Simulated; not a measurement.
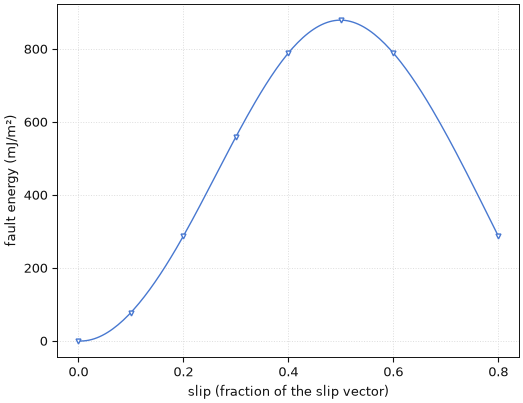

The picture above shows the fault energy against slip.

Method: rigid slide of a crystal across a plane by tilting cell vector c, one fault a cell, unrelaxed, by plane-wave density functional theory with PAW datasets, free energies less that of the undisturbed cell, pressure positive in compression; scalar-relativistic. Level: PBEsol, no spin polarisation.

> For which of these solids was it computed?
A. Cu, Fm-3m (No. 225), 11.3 Å³/atom
B. Ag, Im-3m (No. 229), 18.2 Å³/atom
C. Ni₂Ge, P6_3/mmc (No. 194), 11.4 Å³/atom

A, Cu: fault energy from 0.0 mJ/m² to 878.9 mJ/m². The others give: Ni₂Ge, fault energy from 0.0 mJ/m² to 9692.7 mJ/m²; Ag, fault energy from 0.0 mJ/m² to 208.6 mJ/m².

For Ag, limits of the calculation: reference crystal is not relaxed.

For Ni₂Ge, limits of the calculation: atoms far too close at some points of the scan; no spin polarisation, a magnetic state may lie lower.

Run times: 16 of the runs behind this (PBEsol single point; inputs of 4 to 12 atoms) took 18 s to 4.8 min of wall time each (median 1.9 min), on 2 threads of Arm Neoverse V2. The hosts were shared, so the times are rough. The program was a development build.
